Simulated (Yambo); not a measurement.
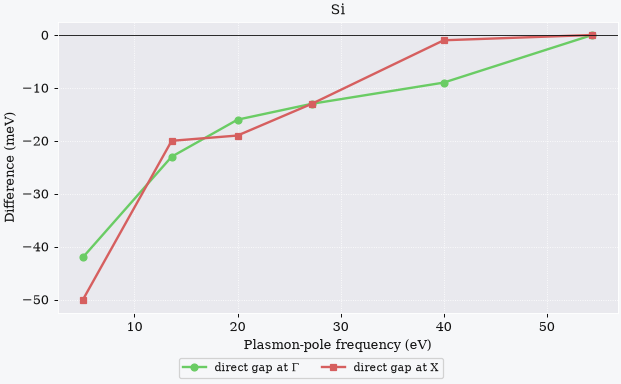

G0W0 gaps of diamond-type Si, space group Fd-3m (No. 227), 2 atoms in the primitive cell, cell squeezed (cubic a = 5.370 Å) as the plasmon-pole frequency is raised, all else fixed. The plot shows differences from the last run. The smallest gap over the k points of the last run is less than these: 1.09 eV. Method: PBEsol, PseudoDojo 0.4.1 SR PBEsol standard, no spin polarisation, no spin-orbit coupling, 4×4×4 k mesh, 490 eV cutoff, fixed occupations (Yambo 5.3.0); in the last run, G0W0 with frequency dependence of W plasmon pole, bands in the response 304, bands in the self-energy 304, cutoff of the response matrix 4 Ry and cutoff of exchange and Vxc 36 Ry.

How much do these gaps depend on the frequency at which the plasmon pole is fitted?

Over this range the direct gap at Γ spans 42 meV and the direct gap at X spans 50 meV. The frequency is a parameter of the model, usually set near the plasma frequency, so the highest value is no limit and the span is an uncertainty of the plasmon-pole model.

| plasmon-pole frequency | direct gap at Γ (eV) | direct gap at X (eV) |
| --- | --- | --- |
| 5 eV | 3.087 | 4.088 |
| 13.61 eV | 3.106 | 4.118 |
| 20 eV | 3.113 | 4.119 |
| 27.21 eV | 3.116 | 4.125 |
| 40 eV | 3.120 | 4.137 |
| 54.42 eV | 3.129 | 4.138 |

The k mesh is coarse (spacing up to 0.51 Å⁻¹), so the values aren't converged. The settings that aren't varied aren't converged either.

Timing: 6 timed runs behind this (inputs of 2 atoms) took 31 to 37 s of wall time each (median 31 s), on one thread of Arm Neoverse V2. The hosts were shared with other jobs. The ground-state runs before Yambo's aren't counted.
